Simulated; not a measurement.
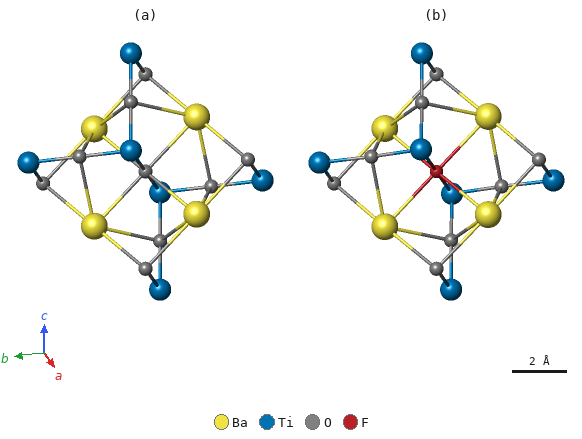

Left: perfect BaTiO₃. Right: the same region with one point defect, after relaxing the atoms in a supercell of 40 sites. A ball-and-stick model of the atoms within 4.6 Å of one point, in a slice 4.2 Å thick across the line of sight, seen from a free direction.

Theory: DFT, PBE, plane-wave PAW, default files, scalar-relativistic. (plane-wave cutoff 420 eV; k-point mesh 3 × 3 × 3; occupations fermi dirac; smearing width 0.01 eV; collinear spin) The axes drawn are those of the host's conventional cell.

Question: What kind of defect was made?

Answer: An oxygen atom is replaced by fluorine.

The charge state of the cell is 0.

Question: How does the lattice respond?

Answer: In the host the O atom has 2 Ti at 2.00 Å; the F atom ends with 2 Ti at 2.12 Å. Of the host's atoms, a titanium atom moves furthest from its site, by 0.12 Å. The cell ends without a net magnetic moment. Relaxing the atoms from the host's sites lowers the energy by 0.56 eV.

Limits of the set-up: the periodic images lie only 8.0 Å apart, so the values are limited by the cell's size.

Cost: a run of the calculation behind this (40 atoms in its input) took 5.8 min of wall time on 4 threads of Arm Neoverse V1, with a peak memory of 2.9 GiB. The command was `dft run input.yaml --threads 4 --pin off --max-ram 8192MiB --backend cpu --events-out ev --progress --plain --runs-dir out`. The machine was shared with other jobs. The program was a development build.
